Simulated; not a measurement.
System: Ga₂Pt, space group Fm-3m (No. 225), 3 atoms in the cell.

```cif
data_structure
_symmetry_space_group_name_H-M 'Fm-3m'
_symmetry_Int_Tables_number 225
_cell_length_a 5.9110
_cell_length_b 5.9110
_cell_length_c 5.9110
_cell_angle_alpha 90.000
_cell_angle_beta 90.000
_cell_angle_gamma 90.000
_cell_volume 206.53
loop_
_atom_site_label
_atom_site_type_symbol
_atom_site_symmetry_multiplicity
_atom_site_Wyckoff_symbol
_atom_site_fract_x
_atom_site_fract_y
_atom_site_fract_z
_atom_site_occupancy
Ga1 Ga 8 c 0.25000 0.75000 0.75000 1
Pt1 Pt 4 a 0.00000 0.00000 0.00000 1
```

DFT, PBEsol, all-electron PAW with datasets made for the crystal, scalar-relativistic, no spin polarisation, 12×12×12 k mesh, 300 eV cutoff, Fermi-Dirac smearing of 0.05 eV.

What will the band structure look like? The path is Γ–X–U–K–Γ–L–W–X.

A metal: 3 bands cross the Fermi level along this path. Bands cross the Fermi level on Γ–X, K–Γ, Γ–L and L–W, and not on X–U, U–K and W–X. At Γ the nearest levels lie 3.33 eV below and 0.12 eV above the Fermi level.

Spin-orbit coupling is left out, which matters for Pt.

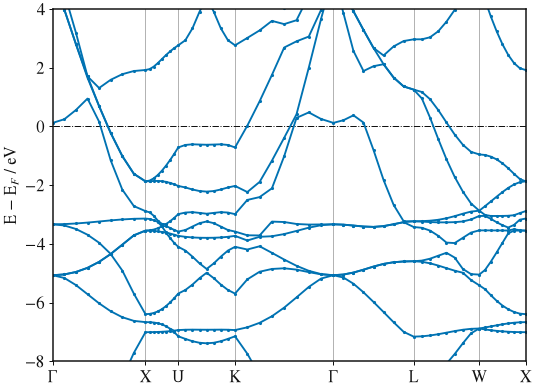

Band structure. Energies are counted from the Fermi level. The path runs straight from each named point to the next.

The run behind this (3 atoms in its input) needed 59 s on one thread of Arm Neoverse V1, with a peak memory of 0.91 GiB. The command was `dft run input.yaml --threads 1 --pin off --max-ram 4096MiB --backend cpu --events-out ev --progress --plain --runs-dir out`. The host was shared, and the program was a development build.
